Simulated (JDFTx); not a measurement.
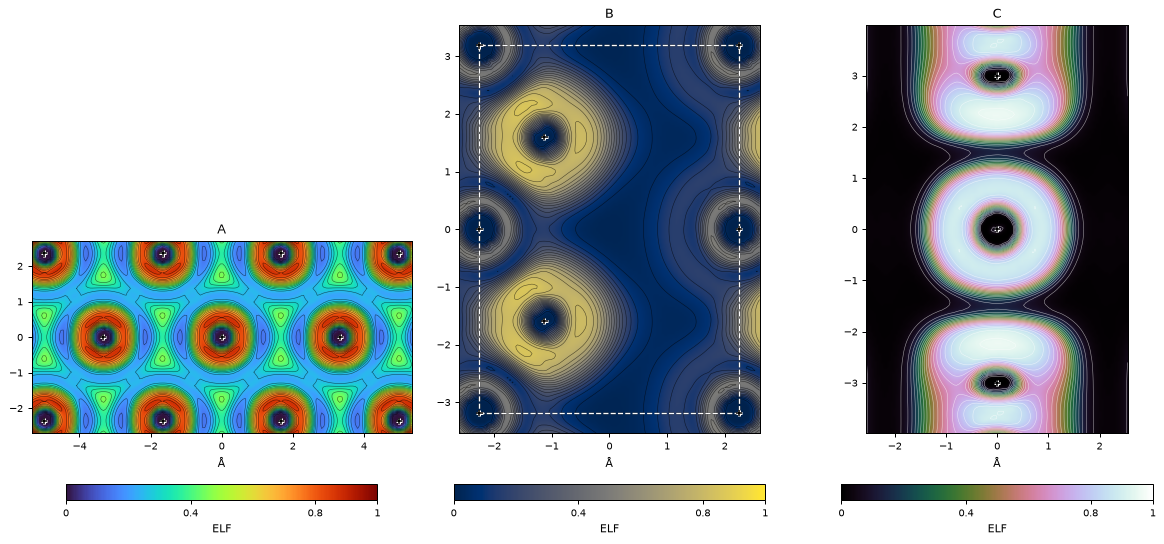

The electron localisation function of 3 systems, each on a plane through atoms (crosses mark nuclei in the plane).

All numbers below come from JDFTx, Kohn-Sham DFT of a periodic cell, PBEsol, PseudoDojo-SR-PBEsol-0.4.1-standard.

System 1: BaC₂, the (010) plane of the conventional cell. Space group I4/mmm; a cell that goes back to a database of computed crystals (as listed there, or changed since), not necessarily the ambient phase.

```
CELL_PARAMETERS angstrom
4.40704 0.00000 0.00000
0.00000 4.40704 0.00000
0.00000 0.00000 7.26899
ATOMIC_POSITIONS crystal
Ba 0.00000 0.00000 0.00000
Ba 0.50000 0.50000 0.50000
C 0.00000 0.00000 0.41299
C 0.50000 0.50000 0.91299
C 0.00000 0.00000 0.58701
C 0.50000 0.50000 0.08701
```

System 2: GaN, the (011) plane of the conventional cell. Space group F-43m; a cell that goes back to a database of computed crystals (as listed there, or changed since), not necessarily the ambient phase.

```xyz
8
Lattice="4.5070 0.0000 0.0000 0.0000 0.0000 -4.5070 0.0000 4.5070 0.0000" Properties=species:S:1:pos:R:3 pbc="T T T"
Ga    2.2535    0.0000   -2.2535
Ga    0.0000    2.2535   -2.2535
Ga    0.0000    0.0000    0.0000
Ga    2.2535    2.2535    0.0000
N     1.1268    1.1268   -3.3803
N     3.3803    3.3803   -3.3803
N     3.3803    1.1268   -1.1268
N     1.1268    3.3803   -1.1268
```

System 3: Nb, the (011) plane of the conventional cell. Space group Im-3m; computed pressure about −8 GPa in this cell.

```
Nb
1.0
     3.32790    0.00000    0.00000
     0.00000    3.32790    0.00000
     0.00000    0.00000    3.32790
Nb
2
Direct
  0.00000 0.00000 0.00000
  0.50000 0.50000 0.50000
```

> Which map belongs to which system?

Panel A is system 3, Nb: the plane holds Nb. Nb–Nb (2.88 Å): the ELF is about 0.25 at the midpoint: no shared electron pair shows on this line. Panel B is system 2, GaN: the plane holds Ga and N. Ga–N (1.95 Å): the ELF peaks at about 0.85 in the valence shell of N, 0.6 Å from its nucleus, and is about 0.40 at the midpoint. Panel C is system 1, BaC₂: the plane holds Ba and C. Ba–C (3.00 Å): the ELF is about 0.15 at the midpoint (no localised pair shows between them).

Timing: 3 timed runs behind this (PBEsol single point) took 19 s to 7 min of wall time each, on one thread of AMD EPYC 7R43 (Zen 3) or Intel Xeon Platinum 8488C (Sapphire Rapids). Launch command of the longest: `jdftx -c 1 -i BaC2.in -o BaC2.out`. The hosts were shared, so the times are rough.
